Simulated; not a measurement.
## LiTiTe$_{2}$: single-point calculation

System: LiTiTe$_{2}$ (4 atoms in the cell).
Method: DFT, LDA, PAW with the program's default frozen-core files, scalar-relativistic, spin-polarised.

The structure derives from a Materials Project entry. It belongs to a series of runs on one base structure; here: collinear moments, PAW files. Figures and captions count atoms from 1; the log counts them from 0 in places.

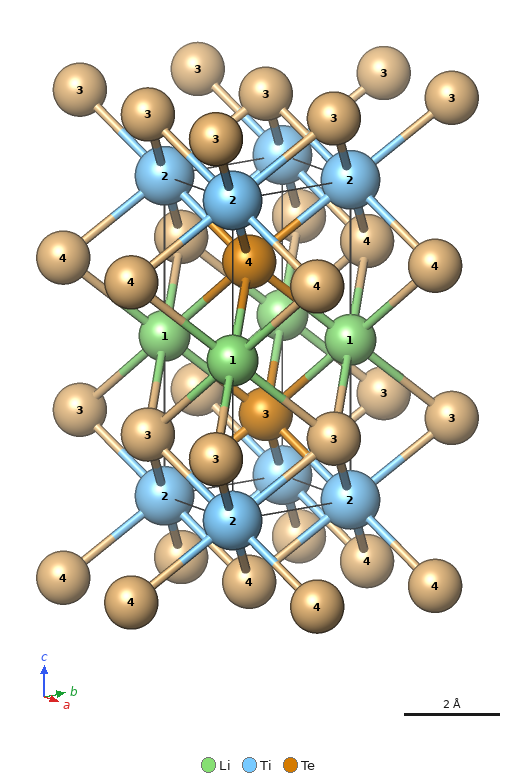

The input geometry (ball-and-stick view of the cell of the calculation, seen slightly off an axis; neighbours outside the cell are drawn fainter; atoms are numbered from 1 in the order of the input). An atom can appear more than once, as a periodic image.

**The input**
```yaml
crystal:
  lattice:
    - [4.0021455302, 0.0, 0.0]
    - [-2.0010727651, 3.4659596988, 0.0]
    - [0.0, 0.0, 6.87854798]
  atoms:
    - { symbol: Li, position: [0.0, 0.0, 0.5] }
    - { symbol: Ti, position: [0.0, 0.0, 0.0], spin: 1.0 }
    - { symbol: Te, position: [0.3333333333, 0.6666666667, 0.23863635] }
    - { symbol: Te, position: [0.6666666667, 0.3333333333, 0.76136365] }
magnetization:
  spin_polarized: true
kpoints:
  mp_grid: { grid: [9, 9, 5] }
scf:
  occupations: { method: fermi_dirac, width: 0.05 }
  lower_state_search: "off"
hamiltonian:
  xc: lda
  pseudopotentials: { kind: paw }
output:
  forces: true
  stress: true
  eigenvalues: true
```

Hardware: 2 threads of Arm Neoverse V1, 24 GiB of memory available, shared host.

Launch command:
```bash
dft run input.yaml --threads 2 --pin off --max-ram 4096MiB --backend cpu --events-out ev --progress --plain --runs-dir out
```

**The program's output**
```
Engine: dft, aarch64-unknown-linux-gnu
Pseudopotentials: kind: paw
Pseudopotential: Li, paw, valence charge 3, recommended cutoff 420 eV (normal), Li.paw
Pseudopotential: Ti, paw, valence charge 12, recommended cutoff 420 eV (normal), Ti.paw
Pseudopotential: Te, paw, valence charge 16, recommended cutoff 420 eV (normal), Te.paw
Functional definition: SPW92
  exchange = slater_x
  correlation = pw_c
Crystal: 4 atoms, lattice volume = 95.414 Å³
Basis set: ecut = 420 eV, 1883 PW (Γ)
Bands: 29, of which v1, the nominal top of the filled ones, is band 24 counted from 1 (23 counted from 0)
Symmetry: 12 space group operations
Space group: P-3m1 (ITA 164), of the structure as read, at distance tolerance 4.6e-5 Å
Magnetic group: BNS 164.85 (UNI 1315), of the structure as read, at distance tolerance 4.6e-5 Å
k-points: 50 of 405
Non-local potential: Li, projectors of the file, l = 0: 3, l = 1: 2, l = 2: 1
Non-local potential: Ti, projectors of the file, l = 0: 3, l = 1: 2, l = 2: 3, l = 3: 1
Non-local potential: Te, projectors of the file, l = 0: 2, l = 1: 2, l = 2: 2, l = 3: 2
PAW form: soft (Blöchl's): semilocal exchange-correlation on the pseudo side does not see the compensation charge
PAW frozen core: Ti, regenerated for the run's functional, and the local potential with it (the file was generated under x = pbe(κ = 0.804, μ = 0.2195149727645171), c = pbe(β = 0.06672455060314922))
PAW frozen core: Te, regenerated for the run's functional, and the local potential with it (the file was generated under x = pbe(κ = 0.804, μ = 0.2195149727645171), c = pbe(β = 0.06672455060314922))
PAW one-centre angular grid: Li, 110 points (default); XC on 64 Gauss nodes
PAW one-centre angular grid: Ti, 590 points (default); XC on 64 Gauss nodes
PAW one-centre angular grid: Te, 590 points (default); XC on 64 Gauss nodes
Initial density: superposition of atomic densities (chi_scale 0.1, normalization cell, long waves kept (reshape's long-wave potential 0.01 eV rms))
Starting moments: Σ|m| = 1 μB on 1 of 4 sites
Initial wavefunctions: pseudopotential atomic-orbital guess
Functional: x = slater, c = lda
SCF iter   1: F=—  HF=-16310.222289 eV  |F-HF|=—  |Δ(HF+E_count)|=         —  Δρ=2.91e-2 (↑2.47e-2 ↓2.91e-2)  dr2=5.99e0  dr2_m=3.94e-2  M=0.891 μB ∫|m|=1.143 μB  β_m=1.00  ethr=3.10e-3  ⟨swp⟩=6.3  Hψ=13533  notcnv=0
preconditioner: auto → Kerker (q_TF=auto, 2.425 Å⁻¹)  [metal: Δε(μ)=0.040 eV  Ē_g=6.055 eV  σ=0.050 eV  W_gap=0.19  n_scr=22 (ndim 8)  ℏωp=15.7 eV  f_vac=0.000  D(μ)=1.73/eV (n_scr^D=2)]
spin=Collinear: Kerker preconditioning applied to the charge; magnetization (m = ρ↑ − ρ↓) channel mixes plain (no charge-response kernel on spin).
SCF iter   2: F=—  HF=-16309.742669 eV  |F-HF|=—  |Δ(HF+E_count)|=   4.80e-1  Δρ=1.20e-2 (↑1.20e-2 ↓7.60e-3)  dr2=2.97e-1  dr2_m=2.12e-2  M=0.791 μB ∫|m|=0.969 μB  β_m=0.30  ethr=3.10e-3  ⟨swp⟩=3.0  Hψ=4862  notcnv=0
SCF iter   3: F=—  HF=-16309.714432 eV  |F-HF|=—  |Δ(HF+E_count)|=   2.82e-2  Δρ=8.04e-3 (↑8.04e-3 ↓6.21e-3)  dr2=2.00e-1  dr2_m=1.08e-2  M=0.786 μB ∫|m|=0.962 μB  β_m=0.30  ethr=6.32e-4  ⟨swp⟩=2.0  Hψ=3529  notcnv=0
SCF iter   4: F=—  HF=-16309.671457 eV  |F-HF|=—  |Δ(HF+E_count)|=   4.30e-2  Δρ=4.20e-3 (↑2.60e-3 ↓4.20e-3)  dr2=2.50e-2  dr2_m=5.02e-3  M=0.786 μB ∫|m|=0.955 μB  β_m=0.30  ethr=4.24e-4  ⟨swp⟩=2.4  Hψ=5643  notcnv=0
SCF iter   5: F=—  HF=-16309.667189 eV  |F-HF|=—  |Δ(HF+E_count)|=   4.27e-3  Δρ=3.33e-3 (↑3.33e-3 ↓2.19e-3)  dr2=9.57e-3  dr2_m=5.57e-3  M=0.765 μB ∫|m|=0.919 μB  β_m=0.30  ethr=5.31e-5  ⟨swp⟩=2.0  Hψ=5725  notcnv=0
SCF iter   6: F=—  HF=-16309.667201 eV  |F-HF|=—  |Δ(HF+E_count)|=   1.19e-5  Δρ=2.59e-3 (↑2.59e-3 ↓1.76e-3)  dr2=2.11e-3  dr2_m=3.80e-3  M=0.754 μB ∫|m|=0.904 μB  β_m=0.30  ethr=2.04e-5  ⟨swp⟩=2.3  Hψ=4671  notcnv=0
SCF iter   7: F=—  HF=-16309.668142 eV  |F-HF|=—  |Δ(HF+E_count)|=   9.41e-4  Δρ=2.24e-3 (↑7.89e-4 ↓2.24e-3)  dr2=4.82e-3  dr2_m=1.90e-3  M=0.750 μB ∫|m|=0.900 μB  β_m=0.30  ethr=4.49e-6  ⟨swp⟩=2.0  Hψ=5707  notcnv=0
Mixer restart at iter 7: flushing history
spin-set hold released at iteration 7 (site moments contracting): the magnetisation degrees of freedom join the quasi-Newton model from the next iteration; the mixer history was flushed
SCF iter   8: F=—  HF=-16309.668087 eV  |F-HF|=—  |Δ(HF+E_count)|=   5.51e-5  Δρ=1.53e-3 (↑1.42e-3 ↓1.53e-3)  dr2=1.59e-4  dr2_m=1.87e-3  M=0.739 μB ∫|m|=0.881 μB  β_m=0.59  ethr=4.49e-6  ⟨swp⟩=1.6  Hψ=3346  notcnv=0
SCF iter   9: F=—  HF=-16309.668909 eV  |F-HF|=—  |Δ(HF+E_count)|=   8.22e-4  Δρ=1.10e-3 (↑9.18e-4 ↓1.10e-3)  dr2=1.30e-4  dr2_m=8.78e-4  M=0.719 μB ∫|m|=0.853 μB  β_m=0.71  ethr=3.38e-7  ⟨swp⟩=2.0  Hψ=4639  notcnv=0
SCF iter  10: F=—  HF=-16309.669656 eV  |F-HF|=—  |Δ(HF+E_count)|=   7.47e-4  Δρ=5.00e-4 (↑5.00e-4 ↓3.52e-4)  dr2=4.64e-5  dr2_m=1.57e-4  M=0.680 μB ∫|m|=0.798 μB  β_m=0.90  ethr=2.77e-7  ⟨swp⟩=2.0  Hψ=4975  notcnv=0
SCF iter  11: F=—  HF=-16309.669861 eV  |F-HF|=—  |Δ(HF+E_count)|=   2.05e-4  Δρ=1.20e-4 (↑7.85e-5 ↓1.20e-4)  dr2=7.08e-6  dr2_m=7.82e-6  M=0.651 μB ∫|m|=0.758 μB  β_m=0.95  ethr=9.88e-8  ⟨swp⟩=2.3  Hψ=5605  notcnv=0
SCF iter  12: F=—  HF=-16309.669878 eV  |F-HF|=—  |Δ(HF+E_count)|=   1.72e-5  Δρ=2.51e-5 (↑2.51e-5 ↓2.08e-5)  dr2=4.70e-7  dr2_m=3.22e-7  M=0.640 μB ∫|m|=0.744 μB  β_m=0.96  ethr=1.51e-8  ⟨swp⟩=2.1  Hψ=4776  notcnv=0
SCF iter  13: F=—  HF=-16309.669879 eV  |F-HF|=—  |Δ(HF+E_count)|=   5.05e-7  Δρ=6.77e-6 (↑6.77e-6 ↓5.38e-6)  dr2=2.31e-7  dr2_m=3.24e-9  M=0.638 μB ∫|m|=0.741 μB  β_m=0.98  ethr=9.99e-10  ⟨swp⟩=2.0  Hψ=5390  notcnv=0
SCF iter  14: F=-16309.669879 eV  HF=-16309.669879 eV  |F-HF|=2.60e-9  |Δ(HF+E_count)|=   1.71e-8  Δρ=1.30e-6 (↑1.18e-6 ↓1.30e-6)  dr2=8.56e-9  dr2_m=3.72e-10  M=0.638 μB ∫|m|=0.741 μB  ethr=2.13e-10  ⟨swp⟩=3.3  Hψ=9780  notcnv=0
SCF 1 converged in 14 iterations: F = -16309.669879 eV  dr2 = 8.56e-9
  greatest PAW one-centre occupation: 1.000 electrons in one spin orbital (limit 2), on the Li atom at site 0 (counted from 0), in its partial waves of l = 0
```

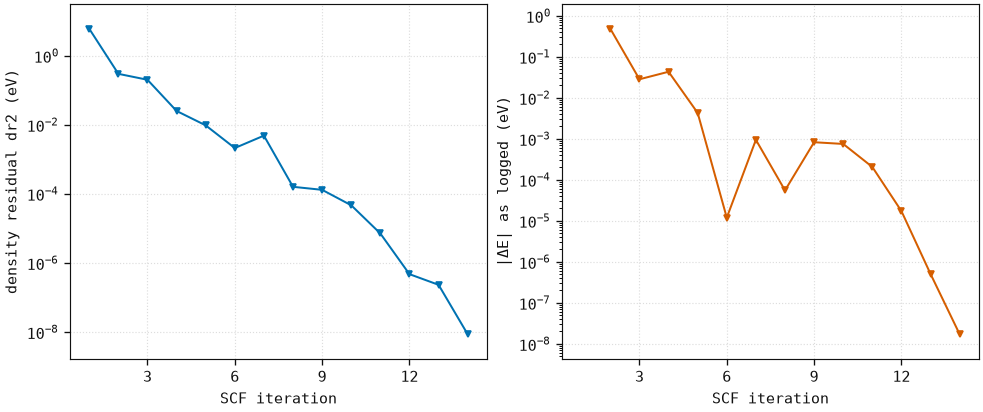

Convergence of the self-consistent field: density residual dr2 and size of the energy change against the SCF iteration. The residual comes down, with one marked jump up, by a factor of about 2.5, at step 7.

```
SCF converged after 14 iterations
Magnetization: 0.6378 μB (23.8189 up, 23.1811 down)
Absolute magnetization: 0.7433 μB (∫|ρ↑−ρ↓|, with the PAW one-centre terms)
Spin contamination: 0.0089 ħ² per cell (⟨S²⟩ above its minimum at these occupations)
Per-site moments (μB) at R_I (Å): [(0.00044817024865864566, 1.207656699548655), (0.545028809108095, 1.1691653958747301), (-0.016915095970850582, 1.1691653958747303), (-0.0169150959708506, 1.1691653958747301)]
Free energy (F): -16309.669879 eV
Harris-Foulkes:  -16309.669879 eV  (|F-HF|=2.60e-9)
Internal energy: -16309.650040 eV  (E = F + TS)
E sigma→0 (E₀):  -16309.659960 eV
Entropy (-TS):   -0.019839 eV (-4.960 meV/atom)
Fermi energy:    9.124564 eV
--- Per-component energies (eV) ---
  E_band       = -794.702761
  E_kinetic    = 656.497331
  E_local      = -3868.660513  (includes V_loc(G=0)·N_el)
  E_nonlocal   = -628.629892
  E_hartree    = 2170.920848
  E_xc         = -355.033134
  E_vxc        = -345.361512  (∫ρ·V_xc dr)
  E_paw        = -10038.963808  (= ΣΔE_a)
  E_vpaw       = -950.391819  (= ΣTr[D̂ρ^β])
  E_aug_tail   = -0.000203  (compensation charges beyond the density's cutoff)
  E_ewald      = -4247.463942
  E_core_change = 1.683273  (= ΣΔE_core)
  E_smearing   = -0.019839  (= −TS)
  E_closure    = 0.000000  (closes the sum)
  Σ components = -16309.669879   (vs F -16309.669879, Δ=0.00e0)
--- Forces (eV/Å), atoms counted from 1 ---
  atom   1  Li    -0.00000000     0.00000000     0.00000000
  atom   2  Ti     0.00000000     0.00000000     0.00000000
  atom   3  Te    -0.00000000    -0.00000000    -0.26374056
  atom   4  Te     0.00000000     0.00000000     0.26374056
  max |Σ_I F_I| component: 1.16e-18 eV/Å
--- Stress (GPa, compression-positive) ---
       -5.153212       0.000000      -0.000000
        0.000000      -5.153212      -0.000000
       -0.000000      -0.000000      -4.050275
  P = ⅓ Tr σ = -4.7856 GPa (-47.856 kbar)
--- Band table (eV; the first three rows and the last of 100) ---
  k-point 0 ↑: bands = ["-48.2615", "-36.7027", "-27.5525", "-27.5525", "-27.5476", "-27.5476", "-27.5398", "-27.5398", "-27.5380", "-27.5380", "-27.5302", "-27.5294", "-24.8396", "-24.8396", "-24.7485", "-3.3452", "-2.2235", "3.7761", "6.7336", "6.7336", "8.3736", "8.8441", "8.8441", "8.9536", "8.9536", "9.0215", "11.2946", "11.2946", "12.6028"]
  k-point 1 ↑: bands = ["-48.2615", "-36.7027", "-27.5527", "-27.5527", "-27.5474", "-27.5474", "-27.5399", "-27.5399", "-27.5380", "-27.5380", "-27.5301", "-27.5295", "-24.8396", "-24.8396", "-24.7485", "-3.2825", "-2.3315", "4.0729", "6.7438", "6.7438", "7.5706", "8.8084", "8.8084", "8.9511", "8.9511", "9.2906", "11.3483", "11.3483", "12.6559"]
  k-point 2 ↑: bands = ["-48.2615", "-36.7027", "-27.5530", "-27.5530", "-27.5471", "-27.5471", "-27.5399", "-27.5399", "-27.5379", "-27.5379", "-27.5299", "-27.5297", "-24.8396", "-24.8396", "-24.7485", "-3.1421", "-2.5419", "4.7991", "6.4131", "6.7608", "6.7608", "8.7609", "8.7609", "8.9368", "8.9368", "9.4014", "11.4409", "11.4409", "13.0404"]
  k-point 49 ↓: bands = ["-47.7561", "-36.7025", "-27.5548", "-27.5528", "-27.5528", "-27.5504", "-27.5431", "-27.5429", "-27.5429", "-27.5416", "-27.5296", "-27.5296", "-24.3813", "-24.3813", "-24.2023", "-1.8481", "-1.8481", "4.7661", "4.8159", "4.8159", "5.6486", "6.8286", "6.8286", "9.7384", "9.8679", "9.8679", "11.2414", "11.2414", "13.3100"]
```

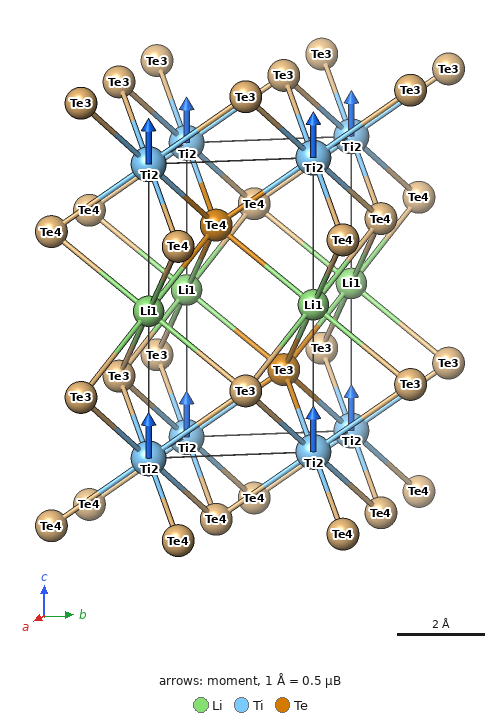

Magnetic moments of the sites as blue arrows (ball-and-stick view of the cell of the calculation, seen slightly off an axis; neighbours outside the cell are drawn fainter; atoms are numbered from 1 in the order of the input); small moments hardly show. The run is collinear, so the axis drawn is arbitrary. Site moments: Ti2 (0.55 μB). They are counted near the atoms and needn't add up to the moment of the cell.

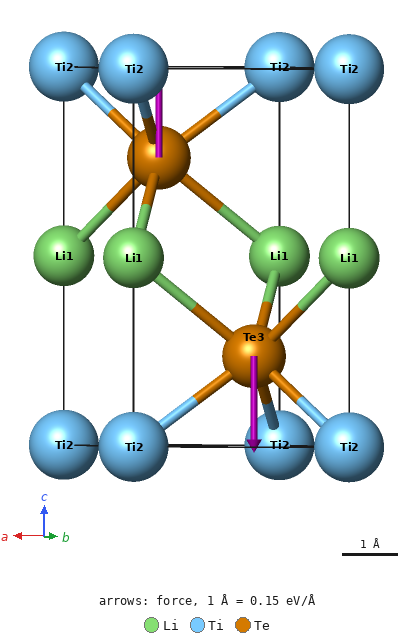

Forces on the atoms as pink arrows (ball-and-stick view of the cell of the calculation, seen at an oblique angle; atoms are numbered from 1 in the order of the input). The largest act on Te3, Te4 (0.26 eV/Å). The geometry is not a stationary point of this energy.

**Key numbers**

- outcome: converged
- space group (tolerance 0.01 Å): P-3m1 (164)
- electrons treated: 47
- free energy: −16309.6699 eV
- Fermi energy: 9.125 eV
- net moment of the cell: 0.64 μB
- integrated absolute moment: 0.74 μB
- pressure: −4.79 GPa
- largest force (length of the vector): 0.264 eV/Å
- wall time: 12 s (CPU time 24 s)
- peak memory: 0.49 GiB
